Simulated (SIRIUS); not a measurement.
# Na2S: 7 runs along one coordinate

System: Na2S (3 atoms in the cell).
Method: Kohn-Sham DFT of a periodic cell, PBEsol, dojo-sr-pbesol-0.4.1-standard, no spin polarisation (SIRIUS 7.10.0).

The 7 runs differ only in the geometry, by an even scaling of the cell at fixed fractional positions. The structure derives from an entry of the Crystallography Open Database.

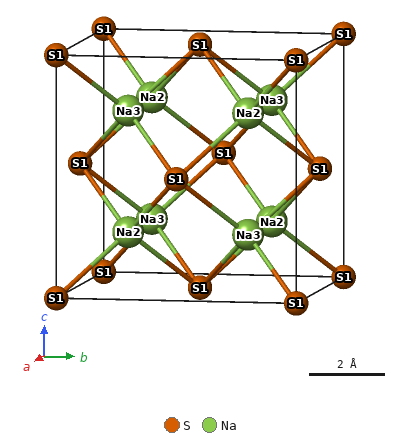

Figure 1. The structure of run 4 (ball-and-stick view of the cell 4 times as large as that of the calculation, set on its symmetry axes, seen slightly off an axis; atoms are numbered from 1 in the order of the input). An atom can appear more than once, as a periodic image.

### Input of run 4
```
{
  "control": {
    "processing_unit": "cpu",
    "verbosity": 2,
    "num_bands_to_print": 20,
    "print_forces": true,
    "print_stress": true
  },
  "parameters": {
    "electronic_structure_method": "pseudopotential",
    "xc_functionals": ["XC_GGA_X_PBE_SOL", "XC_GGA_C_PBE_SOL"],
    "gk_cutoff": 9.4,
    "pw_cutoff": 18.8,
    "ngridk": [7, 7, 7],
    "shiftk": [0, 0, 0],
    "smearing": "fermi_dirac",
    "smearing_width": 0.0018374661,
    "num_bands": 20,
    "num_mag_dims": 0,
    "num_dft_iter": 100,
    "energy_tol": 1e-08,
    "density_tol": 1e-06
  },
  "iterative_solver": {
    "type": "davidson",
    "min_tolerance": 1e-09,
    "tolerance_scale": [0.1, 0.25]
  },
  "mixer": {
    "type": "anderson",
    "beta": 0.7,
    "max_history": 8
  },
  "settings": {
    "tol_ne": 1e-10,
    "pseudo_grid_cutoff": 6.5
  },
  "unit_cell": {
    "lattice_vectors": [
      [0.0, 6.186018468962, 6.186018468962],
      [6.186018468962, 0.0, 6.186018468962],
      [6.186018468962, 6.186018468962, 0.0]
    ],
    "atom_coordinate_units": "lattice",
    "atom_types": ["S", "Na"],
    "atom_files": {
      "Na": "Na.json",
      "S": "S.json"
    },
    "atoms": {
      "S": [
        [0.0, 0.0, 0.0]
      ],
      "Na": [
        [0.75, 0.75, 0.75],
        [0.25, 0.25, 0.25]
      ]
    }
  }
}
```

Command:
```bash
upf_to_json Na.upf
upf_to_json S.upf
OMP_NUM_THREADS=1 sirius.scf --input=sirius.json --output=out.json --task=0
```

Run 5 differs from it as follows:
```diff
-      [0.0, 6.186018468962, 6.186018468962],
-      [6.186018468962, 0.0, 6.186018468962],
-      [6.186018468962, 6.186018468962, 0.0]
+      [0.0, 6.226986672531, 6.226986672531],
+      [6.226986672531, 0.0, 6.226986672531],
+      [6.226986672531, 6.226986672531, 0.0]
```

### Results, with one run withheld

```csv
run,volume per atom (Å³),"free energy per atom, from the lowest run given (meV)",pressure (GPa),gap on the mesh (eV)
1,21.982,3.97,1.35,2.56
2,22.450,1.06,0.64,2.49
3,22.918,0.00,0.01,2.42
4,23.385,0.81,−0.56,2.36
5,23.853,?,?,?
6,24.321,6.99,−1.53,2.24
7,24.789,12.07,−1.94,2.18
```

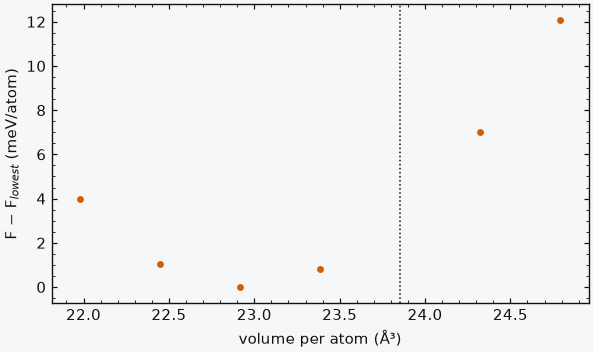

Figure 2. Free energy per atom of the runs given; the dotted line marks run 5.

Fit the runs given and predict run 5.

A cubic polynomial in V^(−2/3) (the Birch–Murnaghan form), fitted to the 6 runs given, misses them by at most 0.04 meV per atom. With x = V^(−2/3) − 0.12268 Å⁻², it reads F = 0.46847 − 735.51 x + 3.0931e+05 x² + 1.5198e+05 x³ (meV per atom). At run 5 it gives 3.17 meV per atom, and the run itself gives 3.19. The slope of the fit gives a pressure −dF/dV of −1.06 GPa there, and the run prints −1.07 GPa. The fit has its minimum at 22.938 Å³ per atom, where V d²F/dV² gives 29.5 GPa: the bulk modulus at this level, since symmetry fixes the shape and the positions. The gap on the mesh goes, without turning, from 2.56 eV in run 1 to 2.18 eV in run 7; run 5 has 2.30 eV. These are gaps of this functional on this mesh, which can miss the band edges; they aren't the measured gap.

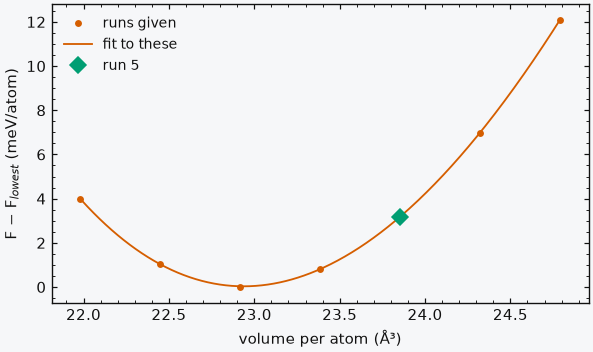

Figure 3. The fit and the withheld run.

### Some lines of the output (run 5)
```
[...]
[find] band gap (eV)                  :       2.29487682
[find] Efermi                         :       0.10928060
[find] Total energy                   :    -102.39876690 (Ha),    -204.79753380 (Ry)
[find] Free energy (E-TS)             :    -102.39876690 (Ha),    -204.79753380 (Ry)
[find] band gap (eV)                  :       2.29632897
[find] Efermi                         :       0.10929071
[find] Total energy                   :    -102.39876691 (Ha),    -204.79753382 (Ry)
[find] Free energy (E-TS)             :    -102.39876691 (Ha),    -204.79753382 (Ry)
[find] band gap (eV)                  :       2.29655258
[find] Efermi                         :       0.10929615
[find] band gap (eV)                  :       2.29649825
[find] Efermi                         :       0.10929626
[find] band gap (eV)                  :       2.29648710
[find] Efermi                         :       0.10929600
```

Run times: 7 timed runs behind this (PBEsol single point; inputs of 3 atoms) needed 47 to 62 s of wall time each (median 60 s), on one thread of Arm Neoverse V2. The hosts were shared, so the times are rough.
